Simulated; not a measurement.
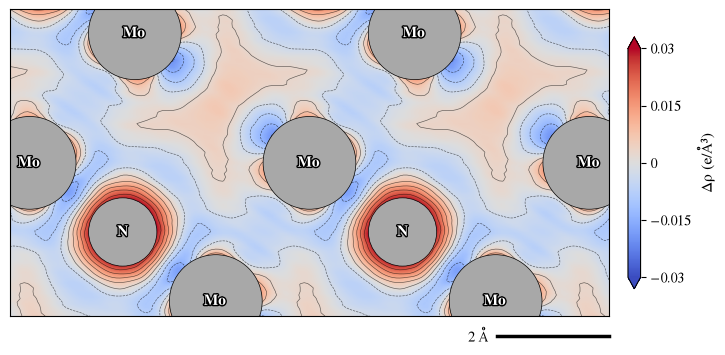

Mo₂N. Difference of the valence pseudo-densities of two functionals at the same geometry, on the (11̄0) plane of the calculation cell: one of PBEsol and r2SCAN less the other.

Space group I4₁/amd; computed without spin polarisation.

Both computed with an electronic-structure code (plane waves, PAW), on the same k-point mesh. Grey discs cover the atomic cores.

Q: Which was subtracted from which, and what does the map show?

A: It is r2SCAN less PBEsol. Against PBEsol, r2SCAN gives less density around Mo (−0.004 e/Å³ on average at 1.1 Å from the nucleus), more density around N (+0.017 e/Å³ on average at 0.8 Å from the nucleus) and a change of −0.011 e/Å³ at the midpoint of Mo–N and −0.006 e/Å³ at the midpoint of Mo–Mo.

Timing: of two timed runs behind this (inputs of 6 atoms), the shorter needed 36 s of wall time and the longer 79 s, on one thread of Arm Neoverse V2. The hosts were shared, so the times are rough. The program was a development build.
